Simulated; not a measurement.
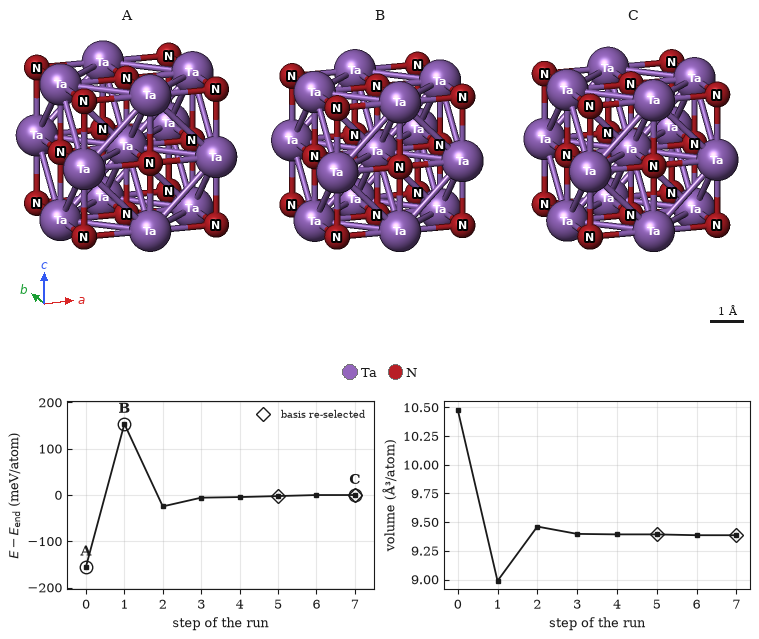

Frames of a relaxation of crystalline TaN (set up in Fm-3m), marked on the history of the run. The picture is a ball-and-stick view of the conventional cell (4 times the calculation's cell), seen slightly off an axis. Lengths and directions refer to the drawn axes.

Case: relaxed at 50 GPa.

The calculation used DFT PBEsol, scalar-relativistic, plane waves, PAW.

Input file:
```yaml
crystal:
  lattice:
    - [0.0, 2.1884211797, 2.1884211797]
    - [2.1884211797, 0.0, 2.1884211797]
    - [2.1884211797, 2.1884211797, 0.0]
  atoms:
    - { symbol: Ta, position: [0.5, 0.5, 0.5] }
    - { symbol: "N", position: [0.0, 0.0, 0.0] }
basis:
  ecutwfc: 420
kpoints:
  mp_grid: { grid: [16, 16, 16] }
hamiltonian:
  xc: pbesol
scf:
  occupations: { method: fermi_dirac, width: 0.15 }
output:
  forces: true
  stress: true
  eigenvalues: true
relax:
  adjacent_minimum: "off"
  f_tol: 0.001
  max_steps: 60
  cell: { stress_tol: 0.02, p_target: 50.0 }
```

Launched with:
```bash
dft run input.yaml --threads 1 --pin off --max-ram 3072MiB --backend cpu --events-out ev --progress --plain --runs-dir out
```

Describe the path.

Answer. Over 5 accepted moves (7 points after the start) the energy rises by 155 meV per atom. With the target pressure of 50 GPa, the enthalpy E + pV changes by −187 meV per atom. All forces vanish by symmetry, so only the cell relaxes. Pressure: 0.00 GPa at the start and 50.00 GPa at the end. At 2 points the geometry stayed and the basis and grid were re-selected for the new cell (energy shift of 2.2 meV per atom at most each time). No atom moves by more than 0.005 Å relative to the cell. The drawn cell changes as follows: a = b = c 4.377 → 4.219 Å (−3.6 %); the volume changes by −10.4 %. Among the contacts that change: Ta1–Ta1 3.095 → 2.983 Å, Ta1–N2 2.188 → 2.109 Å. The space group stays Fm-3m (No. 225). Energy changes below include the shifts from bases selected anew. From step 0 to 1: volume −14.2 %, energy +308 meV per atom. From step 1 to 7: volume +4.4 %, energy −154 meV per atom.

The PBEsol cell relaxation behind this (2 atoms in its input) took 22 s on one thread of Arm Neoverse V2, with a peak memory of 0.36 GiB. The host was shared, and the program was a development build.
